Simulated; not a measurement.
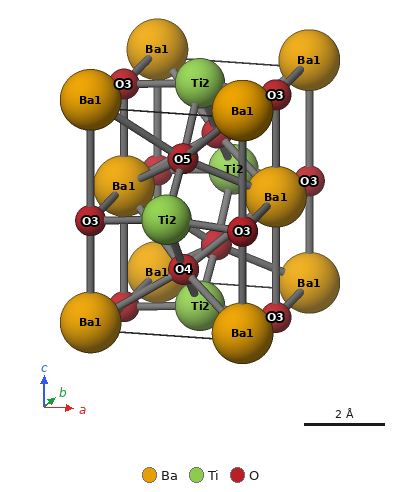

Figure 1. The input geometry of the first run (ball-and-stick view of the cell 2 times as large as that of the calculation, set on its symmetry axes, seen slightly off an axis; atoms are numbered from 1 in the order of the input).

**BaTiO3: one change and its effect**

System: BaTiO3 (Amm2, 5 atoms in the cell).
Method of the first run: DFT PBE+U, scalar-relativistic, plane waves, PAW, Ueff = 4 eV on Ti d, no spin polarisation.

The structure derives from an entry of the Crystallography Open Database. Text and figures count atoms from 1; the logs count them from 0 in places.

Input, the first run:
```yaml
crystal:
  lattice:
    - [4.0082194746, 0.0, 0.0]
    - [0.0, 2.8732814721, 2.8859183788]
    - [0.0, -2.8732814721, 2.8859183788]
  atoms:
    - { symbol: Ba, position: [0.0, 0.0340654455, 0.0340654455] }
    - { symbol: Ti, position: [0.5, 0.5197092871, 0.5197092871] }
    - { symbol: O, position: [0.0, 0.491626839, 0.491626839] }
    - { symbol: O, position: [0.5, 0.4938075372, 0.9829991522] }
    - { symbol: O, position: [0.5, 0.9829991522, 0.4938075372] }
basis:
  ecutwfc: 420
kpoints:
  mp_grid: { grid: [6, 6, 6] }
hamiltonian:
  xc: pbe
  hubbard: { sites: [{ species: Ti, l: d, u_eff: 4.0 }] }
scf:
  occupations: { method: gaussian, width: 0.05 }
output:
  forces: true
  stress: true
  eigenvalues: true
  write_density: true
  write_potential: true
  elf: true
  volumetric_format: npy
```

Launched with:
```bash
dft run input.yaml --threads 1 --pin off --max-ram 2560MiB --backend cpu --events-out ev --progress --plain --runs-dir out
```

Hardware: 1 thread of Arm Neoverse V2, 24 GiB of memory available, shared host.

Output, shortened to warnings, some set-up lines, iterations and results (the first run):
```
Basis set: ecut = 420 eV, 1333 PW (Γ), exchange–correlation on 54×60×60 points (8 copies of the dense FFT grid, shifted against one another)
Symmetry: 4 space group operations
k-points: 52 of 216 (time reversal used)
Initial density: superposition of atomic densities (chi_scale 0.1, normalization cell, long waves kept (reshape's long-wave potential 0.00 eV rms))
[...]
SCF iter   1: F=—  HF=-10156.813558 eV  |F-HF|=—  |Δ(HF+E_count)|=         —  Δρ=5.98e-2  dr2=3.51e0  ethr=3.10e-3  ⟨swp⟩=7.4  Hψ=7089  notcnv=0
SCF iter   2: F=—  HF=-10156.154328 eV  |F-HF|=—  |Δ(HF+E_count)|=   6.59e-1  Δρ=3.22e-2  dr2=6.48e-1  ethr=3.10e-3  ⟨swp⟩=3.0  Hψ=3149  notcnv=0  defer=52
SCF iter   3: F=—  HF=-10156.081517 eV  |F-HF|=—  |Δ(HF+E_count)|=   7.28e-2  Δρ=1.52e-2  dr2=2.03e-1  ethr=1.62e-3  ⟨swp⟩=2.5  Hψ=2000  notcnv=0  defer=52
SCF iter   4: F=—  HF=-10156.066940 eV  |F-HF|=—  |Δ(HF+E_count)|=   1.46e-2  Δρ=7.19e-3  dr2=3.19e-2  ethr=5.07e-4  ⟨swp⟩=2.8  Hψ=2164  notcnv=0  defer=52
SCF iter   5: F=—  HF=-10156.067540 eV  |F-HF|=—  |Δ(HF+E_count)|=   5.99e-4  Δρ=1.79e-3  dr2=1.99e-3  ethr=7.98e-5  ⟨swp⟩=2.3  Hψ=2494  notcnv=0  defer=52
SCF iter   6: F=—  HF=-10156.068348 eV  |F-HF|=—  |Δ(HF+E_count)|=   8.08e-4  Δρ=9.73e-4  dr2=5.22e-4  ethr=4.98e-6  ⟨swp⟩=2.0  Hψ=2104  notcnv=0  defer=52
SCF iter   7: F=—  HF=-10156.068323 eV  |F-HF|=—  |Δ(HF+E_count)|=   2.47e-5  Δρ=2.62e-4  dr2=4.80e-5  ethr=1.30e-6  ⟨swp⟩=2.0  Hψ=2090  notcnv=0  defer=52
SCF iter   8: F=—  HF=-10156.068338 eV  |F-HF|=—  |Δ(HF+E_count)|=   1.52e-5  Δρ=9.60e-5  dr2=6.35e-6  ethr=1.20e-7  ⟨swp⟩=2.0  Hψ=2179  notcnv=0  defer=52
SCF iter   9: F=—  HF=-10156.068339 eV  |F-HF|=—  |Δ(HF+E_count)|=   8.82e-7  Δρ=1.42e-5  dr2=1.47e-7  ethr=1.59e-8  ⟨swp⟩=2.6  Hψ=2179  notcnv=0  defer=52
SCF iter  10: F=-10156.068339 eV  HF=-10156.068339 eV  |F-HF|=1.40e-8  |Δ(HF+E_count)|=   2.02e-7  Δρ=4.53e-6  dr2=1.30e-8  ethr=2.50e-10  ⟨swp⟩=15.2  Hψ=10588  notcnv=0
SCF 1 converged in 10 iterations: F = -10156.068339 eV  dr2 = 1.30e-8
SCF converged after 10 iterations
Free energy (F): -10156.068339 eV
Harris-Foulkes:  -10156.068339 eV  (|F-HF|=1.40e-8)
Internal energy: -10156.068339 eV  (E = F + TS)
E sigma→0 (E₀):  -10156.068339 eV
Fermi energy:    11.214829 eV
--- Per-component energies (eV) ---
  E_band       = -162.767048
  E_kinetic    = 968.294061
  E_local      = -2157.768069  (includes V_loc(G=0)·N_el)
  E_nonlocal   = 202.250445
  E_hartree    = 837.793569
  E_xc         = -491.243596
  E_vxc        = -545.773281  (∫ρ·V_xc dr)
  E_hubbard    = 3.371244  (on-site DFT+U / exact-exchange correction)
  E_vhub       = 2.353468  (the Hubbard potential's part of the band-sum identity)
  E_paw        = -6743.746194  (= ΣΔE_a)
  E_vpaw       = -307.717486  (= ΣTr[D̂ρ^β])
  E_aug_tail   = 0.007421  (compensation charges beyond the density's cutoff)
  E_ewald      = -2775.027221
  E_smearing   = -0.000000  (= −TS)
  E_closure    = -0.000000  (closes the sum)
  Σ components = -10156.068339   (vs F -10156.068339, Δ=0.00e0)
--- Forces (eV/Å), atoms counted from 1 ---
  atom   1  Ba     0.00000000    -0.00000000    -0.86068031
  atom   2  Ti     0.00000000     0.00000000     0.52925436
  atom   3  O      0.00000000     0.00000000     0.10676535
  atom   4  O      0.00000000    -0.04547701     0.11233832
  atom   5  O     -0.00000000     0.04547701     0.11233832
  max |Σ_I F_I| component: 1.60e-5 eV/Å
--- Stress (GPa, compression-positive) ---
        0.824512       0.000000       0.000000
        0.000000       0.208686      -0.000000
        0.000000      -0.000000       1.724780
  P = ⅓ Tr σ = 0.9193 GPa (9.193 kbar)
Occupation matrices written to [file]
```

The second run used a changed input.

The two runs side by side:

| quantity | the first run | the second run |
| --- | --- | --- |
| outcome | converged | converged |
| free energy per atom (eV) | −2031.2137 | −2031.2231 |
| gap on the mesh (eV) | 2.54 | 2.53 |
| pressure (GPa) | 0.92 | 0.32 |
| largest force (eV/Å) | 0.861 | 0.410 |
| SCF iterations | 10 | 10 |
| irreducible k-points | 52 | 52 |
| plane waves at Γ | 1333 | 1333 |
| wall time (shared host) | 17 s | 17 s |

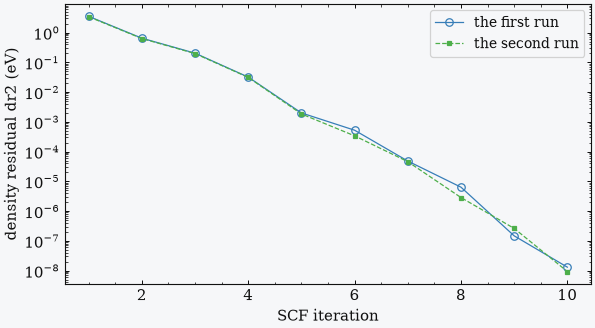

Figure 2. Convergence of the two runs: density residual dr2 against the SCF iteration. The first run takes 10 iterations in all, and the second run takes 10.

Which change of the input explains these differences?

The change (lines with − go, lines with + come):
```diff
-    - { symbol: Ba, position: [0.0, 0.0340654455, 0.0340654455] }
+    - { symbol: Ba, position: [0.0, 0.021071315, 0.021071315] }
```

With the same functional and potentials, the second run lies 9.5 meV per atom lower. The pressure goes from 0.92 to 0.32 GPa. The largest force goes from 0.861 to 0.410 eV/Å. The number of SCF iterations is the same.

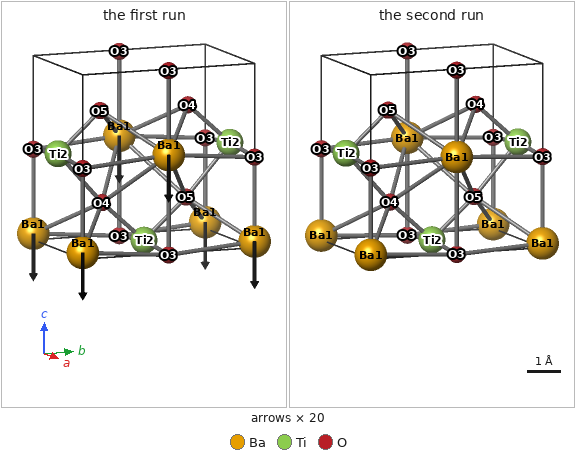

Figure 3. The two input geometries at one scale (ball-and-stick view of the cell 2 times as large as that of the calculation, set on its symmetry axes, seen slightly off an axis). The black arrows on the first give the shifts of the atoms relative to the cell, magnified 20 times. Ba1 moves most: 0.075 Å. O and Ti stay in place. The cell doesn't change. Among the contacts that change: Ba1–O3 2.641 → 2.716 Å, Ba1–O4 2.984 → 2.942 Å.

Output, shortened to warnings, some set-up lines, iterations and results (the second run):
```
Basis set: ecut = 420 eV, 1333 PW (Γ), exchange–correlation on 54×60×60 points (8 copies of the dense FFT grid, shifted against one another)
Symmetry: 4 space group operations
k-points: 52 of 216 (time reversal used)
Initial density: superposition of atomic densities (chi_scale 0.1, normalization cell, long waves kept (reshape's long-wave potential 0.00 eV rms))
[...]
SCF iter   1: F=—  HF=-10156.832839 eV  |F-HF|=—  |Δ(HF+E_count)|=         —  Δρ=5.93e-2  dr2=3.41e0  ethr=3.10e-3  ⟨swp⟩=7.5  Hψ=7058  notcnv=0
SCF iter   2: F=—  HF=-10156.196984 eV  |F-HF|=—  |Δ(HF+E_count)|=   6.36e-1  Δρ=3.19e-2  dr2=6.31e-1  ethr=3.10e-3  ⟨swp⟩=3.0  Hψ=3203  notcnv=0  defer=52
SCF iter   3: F=—  HF=-10156.128232 eV  |F-HF|=—  |Δ(HF+E_count)|=   6.88e-2  Δρ=1.51e-2  dr2=1.97e-1  ethr=1.58e-3  ⟨swp⟩=2.4  Hψ=2037  notcnv=0  defer=52
SCF iter   4: F=—  HF=-10156.114329 eV  |F-HF|=—  |Δ(HF+E_count)|=   1.39e-2  Δρ=7.13e-3  dr2=3.12e-2  ethr=4.93e-4  ⟨swp⟩=2.8  Hψ=2169  notcnv=0  defer=52
SCF iter   5: F=—  HF=-10156.114825 eV  |F-HF|=—  |Δ(HF+E_count)|=   4.96e-4  Δρ=1.72e-3  dr2=1.84e-3  ethr=7.80e-5  ⟨swp⟩=2.3  Hψ=2452  notcnv=0  defer=52
SCF iter   6: F=—  HF=-10156.115586 eV  |F-HF|=—  |Δ(HF+E_count)|=   7.61e-4  Δρ=7.82e-4  dr2=3.38e-4  ethr=4.59e-6  ⟨swp⟩=2.0  Hψ=2095  notcnv=0  defer=52
SCF iter   7: F=—  HF=-10156.115596 eV  |F-HF|=—  |Δ(HF+E_count)|=   1.05e-5  Δρ=2.63e-4  dr2=4.58e-5  ethr=8.45e-7  ⟨swp⟩=2.0  Hψ=2100  notcnv=0  defer=52
SCF iter   8: F=—  HF=-10156.115605 eV  |F-HF|=—  |Δ(HF+E_count)|=   8.10e-6  Δρ=6.98e-5  dr2=2.85e-6  ethr=1.15e-7  ⟨swp⟩=2.5  Hψ=2306  notcnv=0  defer=52
SCF iter   9: F=—  HF=-10156.115606 eV  |F-HF|=—  |Δ(HF+E_count)|=   1.48e-6  Δρ=1.68e-5  dr2=2.61e-7  ethr=7.12e-9  ⟨swp⟩=2.3  Hψ=2257  notcnv=0  defer=52
SCF iter  10: F=-10156.115606 eV  HF=-10156.115606 eV  |F-HF|=1.12e-8  |Δ(HF+E_count)|=   1.13e-7  Δρ=3.63e-6  dr2=9.29e-9  ethr=2.50e-10  ⟨swp⟩=15.4  Hψ=10575  notcnv=0
SCF 1 converged in 10 iterations: F = -10156.115606 eV  dr2 = 9.29e-9
SCF converged after 10 iterations
Free energy (F): -10156.115606 eV
Harris-Foulkes:  -10156.115606 eV  (|F-HF|=1.12e-8)
Internal energy: -10156.115606 eV  (E = F + TS)
E sigma→0 (E₀):  -10156.115606 eV
Fermi energy:    11.230607 eV
--- Per-component energies (eV) ---
  E_band       = -162.469960
  E_kinetic    = 967.920373
  E_local      = -2152.624000  (includes V_loc(G=0)·N_el)
  E_nonlocal   = 202.167862
  E_hartree    = 835.508124
  E_xc         = -491.152833
  E_vxc        = -545.649724  (∫ρ·V_xc dr)
  E_hubbard    = 3.371699  (on-site DFT+U / exact-exchange correction)
  E_vhub       = 2.353133  (the Hubbard potential's part of the band-sum identity)
  E_paw        = -6743.691678  (= ΣΔE_a)
  E_vpaw       = -307.659580  (= ΣTr[D̂ρ^β])
  E_aug_tail   = 0.007420  (compensation charges beyond the density's cutoff)
  E_ewald      = -2777.622573
  E_smearing   = -0.000000  (= −TS)
  E_closure    = 0.000000  (closes the sum)
  Σ components = -10156.115606   (vs F -10156.115606, Δ=0.00e0)
--- Forces (eV/Å), atoms counted from 1 ---
  atom   1  Ba     0.00000000    -0.00000000    -0.40953033
  atom   2  Ti     0.00000000     0.00000000     0.26606140
  atom   3  O      0.00000000     0.00000000     0.03266688
  atom   4  O      0.00000000    -0.02681610     0.05540605
  atom   5  O     -0.00000000     0.02681610     0.05540605
  max |Σ_I F_I| component: 1.01e-5 eV/Å
--- Stress (GPa, compression-positive) ---
        0.237011       0.000000       0.000000
        0.000000       0.110886      -0.000000
        0.000000      -0.000000       0.604726
  P = ⅓ Tr σ = 0.3175 GPa (3.175 kbar)
Occupation matrices written to [file]
```
